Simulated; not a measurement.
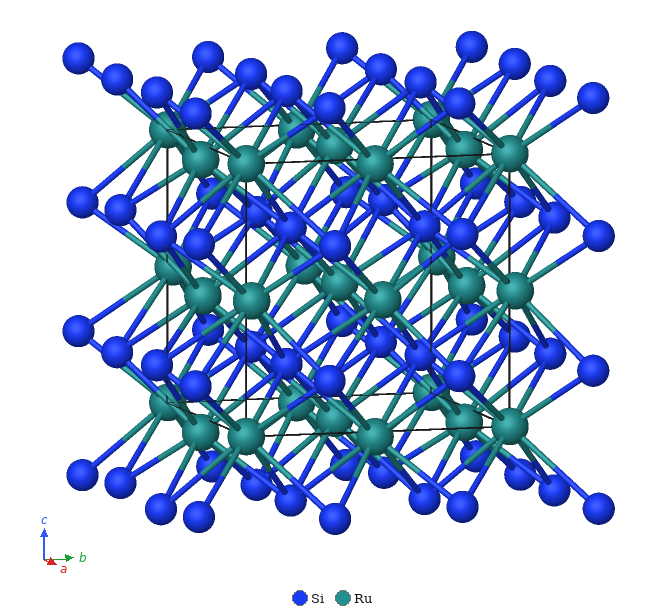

This ball-and-stick model is shown slightly off an axis. Lines trace the edges of the unit cell. A few atoms beyond the faces are included.

The composition is SiRu.

Describe the environment of the Ru atoms.

Answer. Each Ru has eight Si in a distorted cubic arrangement. Some metal-metal contacts may not be counted.

What lies around Si?

Answer. Eight Ru in a distorted cubic arrangement.

Describe the connectivity.

Answer. The bonds build a three-dimensional framework.

Name the symmetric structure of which this is a distorted version.

Answer. It is a distorted form of a primitive cubic structure, space group Pm-3m (No. 221) within 0.45 Å: caesium chloride (CsCl, B2) type.

The structure comes from a structure listed in the Materials Project. The cell is a frame of a molecular-dynamics run on it. An electronic-structure calculation with the program was run on it.

At this level of theory the cell isn't at rest (forces up to 2.0 eV/Å), so its distances can differ from those at equilibrium, the more so the softer the solid.
